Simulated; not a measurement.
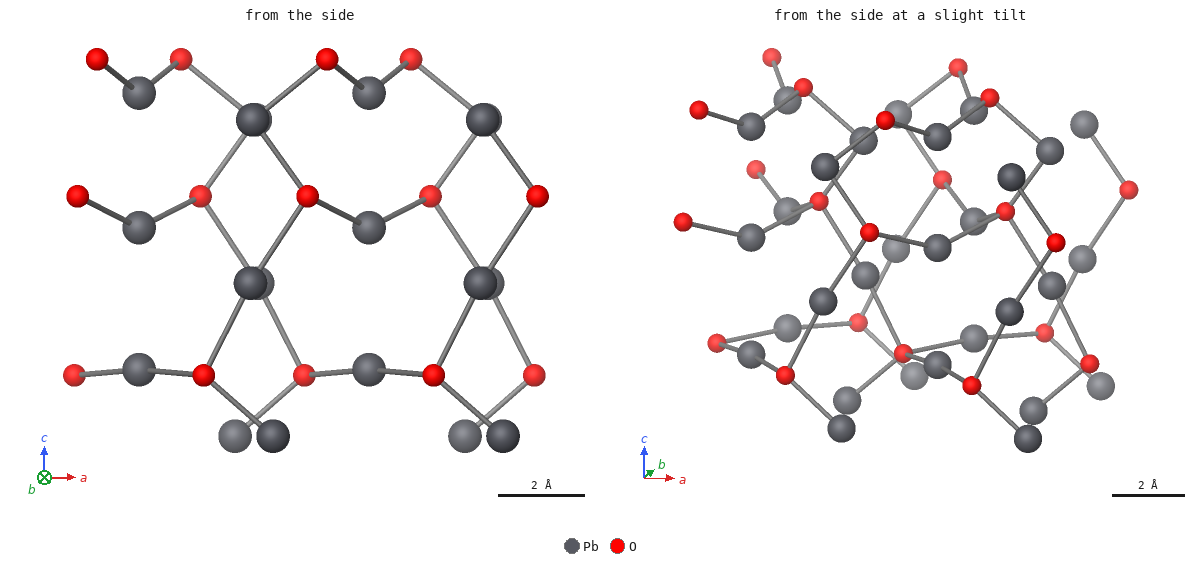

A ball-and-stick picture of a periodic slab, seen from the side and from the side at a slight tilt. The surface normal points up in side views; the vacuum is left out. 2×1 cells are drawn in the plane, with atoms at the edges repeated.

The cell holds 12 Pb, 6 O. The slab was cut from bulk Pb2O (Pn-3m).

**Name the terminations.**

The top face ends in O, the bottom face in Pb. The faces differ, so the slab can carry a dipole.

**How far apart are the outermost atoms along the normal?**

About 9 Å from the lowest to the highest atom.

**How are the atomic planes stacked?**

Eight planes: O / Pb / Pb / O / Pb / Pb / PbO / Pb.

**Which crystal face is exposed?**

(1 1 0).

Starting structure: a structure as deposited in the Crystallography Open Database, from which, or from its relaxed cell, a slab was cut. The atoms were relaxed in a fixed cell with DFT PBEsol, scalar-relativistic, plane waves, PAW.

Cost: the PBEsol relaxation behind this (18 atoms in its input) took 25 min of wall time on 4 threads of Arm Neoverse V2, with a peak memory of 3 GiB. The host was shared, and the program was a development build.
